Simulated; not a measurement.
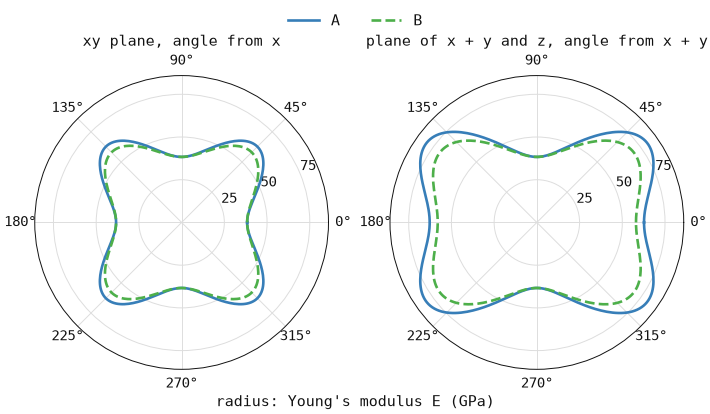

The figure compares two calculations of the directional Young's modulus. The first is for Sn, space group Fd-3m (No. 227).

Structure:
```xyz
2
Lattice="0.0000 3.0757 3.0757 3.0757 0.0000 3.0757 3.0757 3.0757 0.0000" Properties=species:S:1:pos:R:3 pbc="T T T"
Sn    3.0757    3.0757    3.0757
Sn    4.6136    4.6136    4.6136
```

How it was computed, with an electronic-structure code: elastic stress-strain coefficients at zero temperature from small strains of the given cell, Voigt order xx yy zz yz xz xy, Cartesian axes of the cell vectors; plane waves with PAW datasets, Γ-centred k mesh. Level: PBE, no spin polarisation.

```json
{"setting": "wave cutoff", "value": "420 eV"}
{"setting": "k mesh", "value": "12×12×12"}
{"setting": "occupations", "value": "fixed"}
{"setting": "ions", "value": "relaxed"}
{"setting": "strain amplitude", "value": "0.002"}
```

In the second, the cell is expanded by 8.6 % in volume, to 31.61 Å³/atom. The second calculation uses smearing width 0.15 eV and occupations Fermi–Dirac.

Q: Which of A and B is the second calculation, and what did the change do?

A: B. The bulk modulus falls from 100.1 to 71.0 GPa (−29 %), the shear modulus falls from 21.3 to 20.1 GPa (−5.6 %), the least Young's modulus over all directions hardly changes (38.3 and 38.4 GPa) and the largest falls from 79.6 to 70.0 GPa (−12 %). The shift of the bulk modulus amounts to a pressure derivative K′ = −d ln K/d ln V of 4.14.

For 29.10 Å³/atom, limits of the calculation: a crossing between the sampled k points may be missed; gap may have closed between mesh points.

For 31.61 Å³/atom, limits of the calculation: metal sensitive to the k mesh.

Cost: of two timed runs behind this (PBE elastic-constant; inputs of 2 atoms), the shorter needed 73 s of wall time and the longer 3.3 min, on one thread of Intel Xeon Platinum 8488C (Sapphire Rapids). Launch command: `dft run input.yaml --threads 1 --pin off --max-ram 3072MiB --backend cpu --events-out ev --progress --plain --runs-dir out`. The hosts were shared with other jobs. The program was a development build.
